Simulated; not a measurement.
Field-gradient calculation, with input and output: ZrO$_{2}$ (part 1 of 2)

- system: ZrO$_{2}$ (12 atoms in the cell)
- method: DFT, PBE, plane waves, PAW, Ueff = 1 eV on Zr d, no spin polarisation

The structure derives from an entry of the Crystallography Open Database. Figures and captions count atoms from 1; the log counts them from 0 in places.

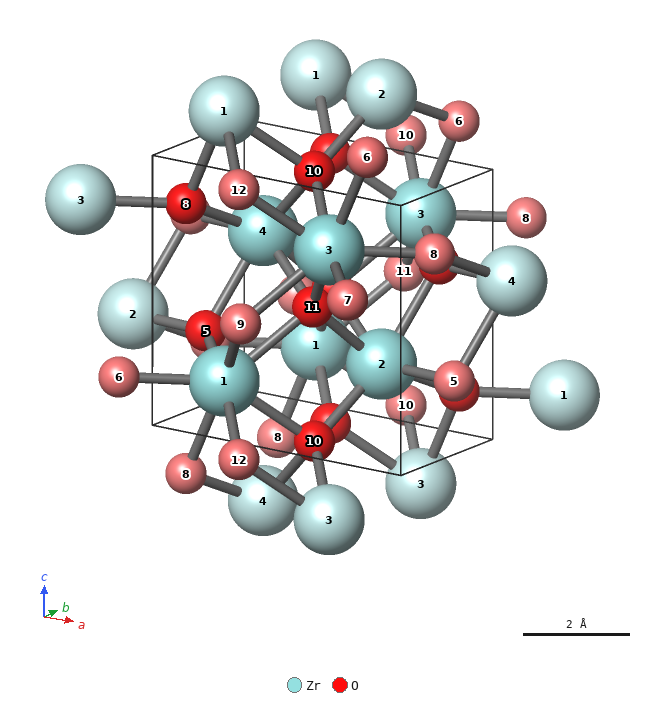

**Figure 1.** The input geometry (ball-and-stick view of the cell of the calculation, seen slightly off an axis; neighbours outside the cell are drawn fainter; atoms are numbered from 1 in the order of the input). Near neighbours in the crystal (not all of them lie inside the picture): Zr has 7 O at 2.02 to 2.22 Å; O has 3 Zr at 2.02 to 2.19 Å; O has 4 Zr at 2.13 to 2.22 Å.

### Summary

| quantity | value |
| --- | --- |
| outcome | converged |
| space group (tolerance 0.01 Å) | P2₁/c (14) |
| electrons treated | 96 |
| free energy | −21292.4390 eV |
| Fermi energy | 13.189 eV |
| gap on the k-point mesh | 4.14 eV |
| pressure | 12.46 GPa |
| field gradient V_zz (10²¹ V/m²) | Zr 7.49, Zr 7.49, Zr 7.49, Zr 7.49, O 1.64, O 1.64, O 1.64, O 1.64 (the first 8 of 12 sites) |
| largest force (length of the vector), held atoms and coordinates included | 0.304 eV/Å |
| hardware | 1 thread of Intel Xeon (Sapphire Rapids), 64 GiB of memory available, shared host |
| wall time | 35 s |
| peak memory | 0.89 GiB |

### Remarks

Settings chosen away from the usual ones: scf.initial_density.chi_scale = 0.3, hamiltonian.hubbard = {"sites": [{"species": "Zr", "l": "d", "u_eff": 1.0}], "double_counting": "fll"}, basis.ecutwfc = "600 eV". Warnings of the run: the field gradients leave out spin–orbit coupling. The cell is under a pressure of 12.5 GPa at this level, so it is not at its equilibrium volume.

### The input
```yaml
crystal:
  lattice:
    - [5.059, 0.0, 0.0]
    - [0.0, 5.2097, 0.0]
    - [-0.7450854049, 0.0, 5.122394892]
  atoms:
    - { symbol: Zr, position: [0.2753, 0.0365, 0.2101] }
    - { symbol: Zr, position: [0.7247, 0.5365, 0.2899] }
    - { symbol: Zr, position: [0.7247, 0.9635, 0.7899] }
    - { symbol: Zr, position: [0.2753, 0.4635, 0.7101] }
    - { symbol: O, position: [0.0827, 0.3585, 0.3176] }
    - { symbol: O, position: [0.9173, 0.8585, 0.1824] }
    - { symbol: O, position: [0.9173, 0.6415, 0.6824] }
    - { symbol: O, position: [0.0827, 0.1415, 0.8176] }
    - { symbol: O, position: [0.4436, 0.7595, 0.4903] }
    - { symbol: O, position: [0.5564, 0.2595, 0.0097] }
    - { symbol: O, position: [0.5564, 0.2405, 0.5097] }
    - { symbol: O, position: [0.4436, 0.7405, 0.9903] }
kpoints:
  mp_grid: { grid: [4, 4, 4] }
scf:
  occupations: { method: fermi_dirac, width: 0.02 }
  initial_density: { chi_scale: 0.3 }
hamiltonian:
  xc: pbe
  pseudopotentials: { kind: paw, frozen_core: stored }
  hubbard: { sites: [{ species: Zr, l: d, u_eff: 1.0 }], double_counting: fll }
output:
  forces: true
  stress: true
  populations: true
  efg: { quadrupole_moments_barn: { Zr: -0.176, O: -0.02558 } }
  write_density: true
  write_potential: true
  elf: true
  volumetric_format: npy
basis:
  ecutwfc: "600 eV"
```

Launched with:
```bash
dft run input.yaml --threads 1 --pin off --max-ram 3072MiB --backend cpu --events-out ev --progress --plain --runs-dir out
```

### What the program printed
```
Zr: projections on atomic orbitals take those of the free atom [Ar 3d10] 4s2 4p6 4d2 5s2, of charge +0.00 (hamiltonian.pseudopotentials.projection_atoms); the dataset's partial waves leave at most 4.4e-6 of an orbital's norm unspanned inside its sphere
O: projections on atomic orbitals take those of the free atom [He] 2s2 2p4, of charge +0.00 (hamiltonian.pseudopotentials.projection_atoms); the dataset's partial waves leave at most 1.9e-8 of an orbital's norm unspanned inside its sphere
Zr: output.efg is read without spin–orbit coupling, which moves field gradients at and beside such atoms by some per cent and up to a factor of two; PAW files take it under magnetization.noncollinear and magnetization.spin_orbit
Engine: dft, x86_64-unknown-linux-gnu
Pseudopotentials: kind: paw
Pseudopotential: Zr, paw, valence charge 12, recommended cutoff 420 eV (normal), Zr.paw
Pseudopotential: O, paw, valence charge 6, recommended cutoff 420 eV (normal), O.paw
Functional definition: PBE
  parameter kappa = 0.804
  parameter beta = 0.06672455060314922
  exchange = pbe_x(kappa = kappa, mu = beta*pi^2/3)
  correlation = pbe_c(beta = beta)
Crystal: 12 atoms, lattice volume = 135.005 Å³
Basis set: ecut = 600 eV, 4507 PW (Γ), exchange–correlation on 90×90×90 points (8 copies of the dense FFT grid, shifted against one another)
Bands: 60, of which v1, the nominal top of the filled ones, is band 48 counted from 1 (47 counted from 0)
Symmetry: 4 space group operations
Space group: P21/c (ITA 14), of the structure as read, at distance tolerance 5.1e-5 Å
k-points: 30 of 64
Non-local potential: Zr, projectors of the file, l = 0: 3, l = 1: 2, l = 2: 2, l = 3: 2
Non-local potential: O, projectors of the file, l = 0: 2, l = 1: 2, l = 2: 1
PAW form: soft (Blöchl's): semilocal exchange-correlation on the pseudo side does not see the compensation charge
PAW one-centre angular grid: Zr, 590 points (default); XC on 64 Gauss nodes
PAW one-centre angular grid: O, 110 points (default); XC on 64 Gauss nodes
Initial density: superposition of atomic densities (chi_scale 0.3, normalization cell, long waves kept (reshape's long-wave potential 0.04 eV rms))
Initial wavefunctions: pseudopotential atomic-orbital guess
Functional: x = pbe(κ = 0.804, μ = 0.2195149727645171), c = pbe(β = 0.06672455060314922)
SCF iter   1: F=—  HF=-21360.932783 eV  |F-HF|=—  |Δ(HF+E_count)|=         —  Δρ=5.59e-1  dr2=5.26e2  ethr=3.10e-3  ⟨swp⟩=5.6  Hψ=6426  notcnv=0  defer=2
preconditioner: auto → Kerker (q_TF=auto, 2.578 Å⁻¹)  [metal: Δε(μ)=0.033 eV  Ē_g=7.984 eV  σ=0.020 eV  W_gap=0.39  n_scr=32 (ndim 8)  ℏωp=25.6 eV  f_vac=0.000  D(μ)=3.27/eV (n_scr^D=22)]
SCF iter   2: F=—  HF=-21300.892670 eV  |F-HF|=—  |Δ(HF+E_count)|=    6.00e1  Δρ=2.11e-1  dr2=4.43e1  ethr=3.10e-3  ⟨swp⟩=6.2  Hψ=6041  notcnv=0  defer=88
preconditioner: auto → Resta (q_TF=auto, 2.578 Å⁻¹)  ε∞=3.7  [insulator: Δε(μ)=6.225 eV  Ē_g=18.207 eV  σ=0.020 eV  W_gap=1.00  n_scr=32 (ndim 8)  ℏωp=30.0 eV  f_vac=0.000  D(μ)=0.00/eV (n_scr^D=0)  ε∞_Penn≈3.7]
SCF iter   3: F=—  HF=-21292.271106 eV  |F-HF|=—  |Δ(HF+E_count)|=    8.62e0  Δρ=6.07e-2  dr2=4.41e0  ethr=3.10e-3  ⟨swp⟩=4.3  Hψ=4210  notcnv=0  defer=167
SCF iter   4: F=—  HF=-21292.348846 eV  |F-HF|=—  |Δ(HF+E_count)|=   7.77e-2  Δρ=1.13e-2  dr2=1.17e-1  ethr=3.10e-3  ⟨swp⟩=2.7  Hψ=2901  notcnv=0  defer=167
SCF iter   5: F=—  HF=-21292.438267 eV  |F-HF|=—  |Δ(HF+E_count)|=   8.94e-2  Δρ=3.58e-3  dr2=1.67e-2  ethr=1.22e-4  ⟨swp⟩=2.6  Hψ=2947  notcnv=0  defer=167
SCF iter   6: F=—  HF=-21292.438620 eV  |F-HF|=—  |Δ(HF+E_count)|=   3.54e-4  Δρ=1.97e-3  dr2=5.55e-3  ethr=1.74e-5  ⟨swp⟩=2.5  Hψ=2803  notcnv=0  defer=167
SCF iter   7: F=—  HF=-21292.439070 eV  |F-HF|=—  |Δ(HF+E_count)|=   4.50e-4  Δρ=8.07e-4  dr2=1.03e-3  ethr=5.78e-6  ⟨swp⟩=2.0  Hψ=2390  notcnv=0  defer=167
SCF iter   8: F=—  HF=-21292.439170 eV  |F-HF|=—  |Δ(HF+E_count)|=   1.00e-4  Δρ=3.71e-4  dr2=2.42e-4  ethr=1.08e-6  ⟨swp⟩=2.1  Hψ=2152  notcnv=0  defer=167
SCF iter   9: F=—  HF=-21292.439140 eV  |F-HF|=—  |Δ(HF+E_count)|=   3.04e-5  Δρ=1.07e-4  dr2=2.42e-5  ethr=2.52e-7  ⟨swp⟩=2.0  Hψ=2292  notcnv=0  defer=167
SCF iter  10: F=—  HF=-21292.439001 eV  |F-HF|=—  |Δ(HF+E_count)|=   1.39e-4  Δρ=1.15e-5  dr2=1.20e-7  ethr=2.52e-8  ⟨swp⟩=2.3  Hψ=2831  notcnv=0  defer=167
SCF iter  11: F=-21292.439002 eV  HF=-21292.439001 eV  |F-HF|=3.91e-9  |Δ(HF+E_count)|=   6.28e-8  Δρ=2.05e-6  dr2=4.95e-9  ethr=1.04e-10  ⟨swp⟩=19.2  Hψ=14291  notcnv=0
SCF 1 converged in 11 iterations: F = -21292.439002 eV  dr2 = 4.95e-9
  greatest PAW one-centre occupation: 0.995 electrons in one spin orbital (limit 2), on the Zr atom at site 3 (counted from 0), in its partial waves of l = 0
```

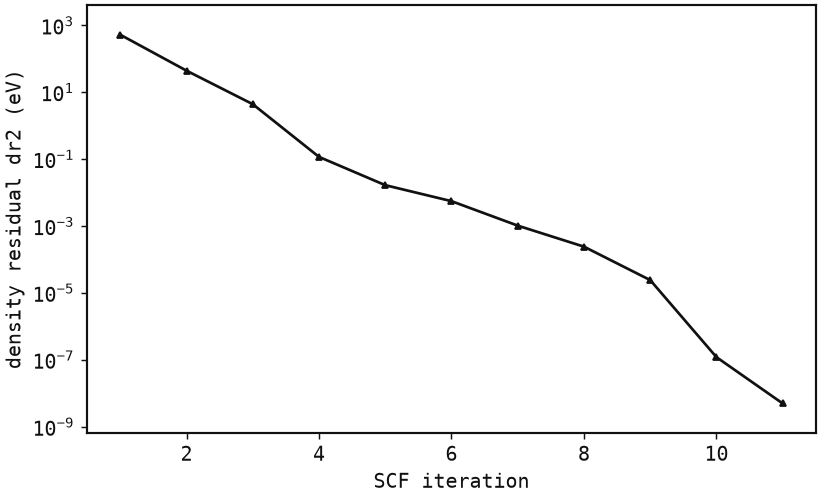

**Figure 2.** Convergence of the self-consistent field: density residual dr2 against the SCF iteration. The residual falls at every step.

```
SCF converged after 11 iterations
Free energy (F): -21292.439002 eV
Harris-Foulkes:  -21292.439001 eV  (|F-HF|=3.91e-9)
Internal energy: -21292.439002 eV  (E = F + TS)
E sigma→0 (E₀):  -21292.439002 eV
Fermi energy:    13.188728 eV
--- Per-component energies (eV) ---
  E_band       = -296.380348
  E_kinetic    = 2761.238410
  E_local      = -4860.564838  (includes V_loc(G=0)·N_el)
  E_nonlocal   = 686.198560
  E_hartree    = 1625.210556
  E_xc         = -1250.135531
  E_vxc        = -1534.280270  (∫ρ·V_xc dr)
  E_hubbard    = 3.375951  (on-site DFT+U / exact-exchange correction)
  E_vhub       = 2.383759  (the Hubbard potential's part of the band-sum identity)
  E_paw        = -13077.126241  (= ΣΔE_a)
  E_vpaw       = -601.781789  (= ΣTr[D̂ρ^β])
  E_aug_tail   = 0.004933  (compensation charges beyond the density's cutoff)
  E_ewald      = -7180.640802
  E_smearing   = -0.000000  (= −TS)
  E_closure    = 0.000000  (closes the sum)
  Σ components = -21292.439002   (vs F -21292.439002, Δ=0.00e0)
--- Forces (eV/Å), atoms counted from 1 ---
  atom   1  Zr     0.26602155     0.12481072     0.07807822
  atom   2  Zr    -0.26602155     0.12481072    -0.07807822
  atom   3  Zr    -0.26602155    -0.12481072    -0.07807822
  atom   4  Zr     0.26602155    -0.12481072     0.07807822
  atom   5  O      0.06606309     0.15931160     0.09156189
  atom   6  O     -0.06606309     0.15931160    -0.09156189
  atom   7  O     -0.06606309    -0.15931160    -0.09156189
  atom   8  O      0.06606309    -0.15931160     0.09156189
  atom   9  O      0.12350042     0.12011817    -0.17083755
  atom  10  O     -0.12350042     0.12011817     0.17083755
  atom  11  O     -0.12350042    -0.12011817     0.17083755
  atom  12  O      0.12350042    -0.12011817    -0.17083755
  max |Σ_I F_I| component: 4.16e-17 eV/Å
--- Stress (GPa, compression-positive) ---
       12.728512      -0.000000      -0.133826
       -0.000000      13.227163       0.000000
       -0.133826       0.000000      11.421164
  P = ⅓ Tr σ = 12.4589 GPa (124.589 kbar)
--- PAW observables at the nuclei: V_zz in 10²¹ V/m², potentials from the cell's mean, atoms counted from 1 ---
  atom   1  Zr V_zz =    +7.494940   η = 0.4291   by run symmetry: allowed   C_q = -31.8959 MHz
            electrostatic potential = -5926.272107 V   contact ρ = none
  atom   2  Zr V_zz =    +7.494940   η = 0.4291   by run symmetry: allowed   C_q = -31.8959 MHz
            electrostatic potential = -5926.272107 V   contact ρ = none
  atom   3  Zr V_zz =    +7.494940   η = 0.4291   by run symmetry: allowed   C_q = -31.8959 MHz
            electrostatic potential = -5926.272107 V   contact ρ = none
  atom   4  Zr V_zz =    +7.494940   η = 0.4291   by run symmetry: allowed   C_q = -31.8959 MHz
            electrostatic potential = -5926.272107 V   contact ρ = none
  atom   5  O  V_zz =    +1.642386   η = 0.9081   by run symmetry: allowed   C_q = -1.0159 MHz
            electrostatic potential = -628.773443 V   contact ρ = none
  atom   6  O  V_zz =    +1.642386   η = 0.9081   by run symmetry: allowed   C_q = -1.0159 MHz
            electrostatic potential = -628.773443 V   contact ρ = none
  atom   7  O  V_zz =    +1.642386   η = 0.9081   by run symmetry: allowed   C_q = -1.0159 MHz
            electrostatic potential = -628.773443 V   contact ρ = none
  atom   8  O  V_zz =    +1.642386   η = 0.9081   by run symmetry: allowed   C_q = -1.0159 MHz
            electrostatic potential = -628.773443 V   contact ρ = none
  atom   9  O  V_zz =    -1.305673   η = 0.4636   by run symmetry: allowed   C_q = +0.8076 MHz
            electrostatic potential = -628.331843 V   contact ρ = none
  atom  10  O  V_zz =    -1.305673   η = 0.4636   by run symmetry: allowed   C_q = +0.8076 MHz
            electrostatic potential = -628.331843 V   contact ρ = none
  atom  11  O  V_zz =    -1.305673   η = 0.4636   by run symmetry: allowed   C_q = +0.8076 MHz
            electrostatic potential = -628.331843 V   contact ρ = none
  atom  12  O  V_zz =    -1.305673   η = 0.4636   by run symmetry: allowed   C_q = +0.8076 MHz
            electrostatic potential = -628.331843 V   contact ρ = none
--- Band table (eV; the first three rows and the last of 30) ---
  k-point 0: bands = ["-36.3359", "-36.2651", "-36.2514", "-36.2507", "-15.0533", "-14.9972", "-14.9535", "-14.5812", "-14.5250", "-14.4529", "-14.3949", "-14.3556", "-14.3000", "-14.2687", "-14.2255", "-14.1403", "-6.5002", "-5.4922", "-5.2704", "-5.0765", "-4.5849", "-4.4794", "-4.2184", "-4.1005", "6.1486", "6.2376", "6.7519", "6.8398", "6.8420", "7.2538", "8.0270", "8.0767", "8.1611", "8.5738", "8.6024", "8.8760", "9.3069", "9.3421", "9.4083", "9.5738", "9.6016", "10.1338", "10.2541", "10.4287", "10.4636", "10.9049", "11.0338", "11.1123", "15.3919", "16.0535", "16.3287", "16.4537", "16.4723", "17.1166", "17.3542", "17.3567", "17.4576", "18.1017", "18.1201", "18.3124"]
```
